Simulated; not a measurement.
System: ZnO, space group P6_3mc (No. 186).

Starting cell:
```xyz
4
Lattice="3.2494 0.0000 0.0000 -1.6247 2.8141 0.0000 0.0000 0.0000 5.2038" Properties=species:S:1:pos:R:3 pbc="T T T"
Zn    0.0000    1.8760    0.0000
Zn    1.6247    0.9380    2.6019
O     0.0000    1.8760    1.9884
O     1.6247    0.9380    4.5903
```

How it was computed, with an electronic-structure code: all atoms of one element of a crystal moved along a line, all else fixed, by plane-wave density functional theory with PAW datasets, free energies less that of the undisturbed cell; scalar-relativistic. Level: LDA, no spin polarisation.

wave cutoff 420 eV; k mesh 12×12×6; occupations Gaussian; smearing width 0.05 eV; k shift (0, 0, 0) (mesh steps); start as given; moved element O; direction (0.7071, −0.7071, 0) (Cartesian unit vector).

The points at displacement −0.075, −0.025, 0.05 and 0.1 follow from computed ones by symmetry.

Predict the energy change against displacement. The displacement takes the values −0.1000, −0.0750, −0.0500, −0.0250, 0.0000, 0.0125, 0.0250, 0.0375, 0.0500, 0.0625, 0.0750, 0.0875, 0.1000 Å.

The energy rises on both sides of the starting structure, which is therefore the lowest of these points. The energy change is 0.0671 eV/cell at displacement −0.1000 Å and 0.0671 eV/cell at 0.1000 Å; the lowest computed point is at displacement 0.0000 Å (0.0000 eV/cell), and no other minimum shows. The harmonic force constant k (E = k x²/2 near the start) is 13.2 eV/Å².

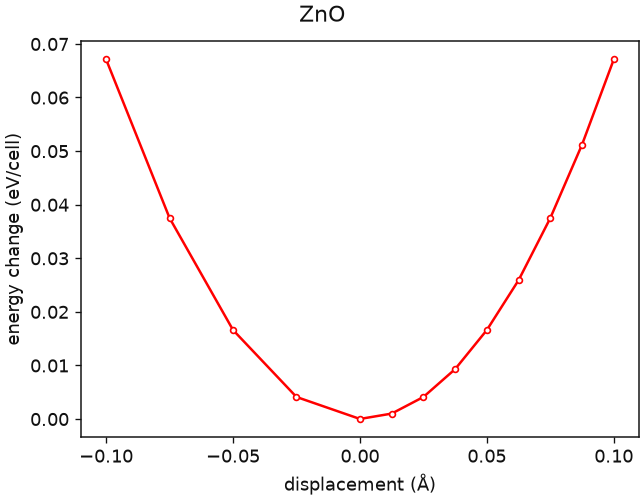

Caveats: reference crystal is not relaxed.

Timing: 9 of the runs behind this (LDA single point; inputs of 4 atoms) took 10 to 54 s of wall time each (median 42 s), on one thread of Intel Xeon Platinum 8259CL (Skylake/Cascade Lake). Launch command: `dft run input.yaml --threads 1 --pin off --max-ram 2560MiB --backend cpu --events-out ev --progress --plain --runs-dir out`. The hosts were shared, so the times are rough. The program was a development build.
